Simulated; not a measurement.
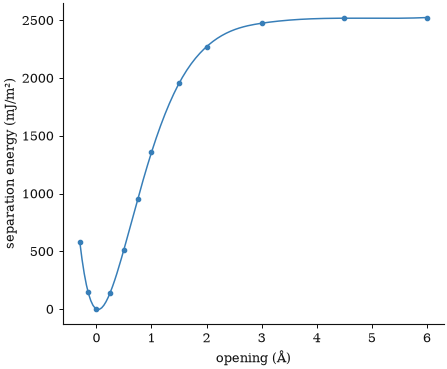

The figure shows the separation energy against opening for GaP, space group F-43m (No. 216).

Structure:
```yaml
crystal:
  lattice:
    - [5.45050, 0.00000, 0.00000]
    - [0.00000, 2.72525, -2.72525]
    - [0.00000, 8.17575, 8.17575]
  atoms:
    - { symbol: Ga, position: [0.00000, 0.00000, 0.91665] }
    - { symbol: Ga, position: [0.50000, 0.50000, 0.08332] }
    - { symbol: Ga, position: [0.00000, 0.00000, 0.24998] }
    - { symbol: Ga, position: [0.50000, 0.50000, 0.41665] }
    - { symbol: Ga, position: [0.00000, 0.00000, 0.58332] }
    - { symbol: Ga, position: [0.50000, 0.50000, 0.74998] }
    - { symbol: P, position: [0.75000, 0.00000, 0.41665] }
    - { symbol: P, position: [0.25000, 0.50000, 0.58332] }
    - { symbol: P, position: [0.75000, 0.00000, 0.74998] }
    - { symbol: P, position: [0.25000, 0.50000, 0.91665] }
    - { symbol: P, position: [0.75000, 0.00000, 0.08332] }
    - { symbol: P, position: [0.25000, 0.50000, 0.24998] }
```

Computed with an electronic-structure code: rigid opening of a crystal across a plane by lengthening cell vector c along the normal, one cut a cell, unrelaxed, by plane-wave density functional theory with PAW datasets, free energies less that of the undisturbed cell; scalar-relativistic. Level: PBE, no spin polarisation.

- wave cutoff: 420 eV
- k mesh: 5×7×3
- occupations: Gaussian
- smearing width: 0.05 eV
- k shift: (0, 0, 0) (mesh steps)
- start: as given
- height of the cut: 0 (fraction of cell vector c)

From this curve and the settings, what does the calculation give for the traction and gap on the k mesh at the same points?

The traction goes from −40.80 GPa at opening −0.30 Å to 0.01 GPa at 6.00 Å, not monotonically, with a high of 17.20 GPa at 0.75 Å. The gap on the k mesh stays open and runs from 1.396 eV at opening −0.30 Å to 0.740 eV at 6.00 Å, with its largest value, 1.600 eV, at 0.00 Å, with its least value, 0.675 eV, at 3.00 Å.

```
opening (Å)  traction (GPa)  gap on the k mesh (eV)
      -0.30          -40.80                   1.396
      -0.15          -18.03                   1.512
       0.00           -2.51                   1.600
       0.25           11.82                   1.516
       0.50           16.99                   1.337
       0.75           17.20                   1.145
       1.00           15.01                   0.985
       1.50            8.88                   0.777
       2.00            4.23                   0.704
       3.00            0.76                   0.675
       4.50            0.08                   0.716
       6.00            0.01                   0.740
```

Limits of the calculation: odd k mesh can miss points on the zone edge; reference crystal is not relaxed.

Run times: 12 of the runs behind this (PBE single point; inputs of 12 atoms) needed 5.3 to 11 s of wall time each (median 6.7 s), on 2 threads of AMD EPYC 9R45 (Zen 5). Launch command: `dft run input.yaml --threads 2 --pin off --max-ram 5120MiB --backend cpu --events-out ev --progress --plain --runs-dir out`. The hosts were shared, so the times are rough. The program was a development build.
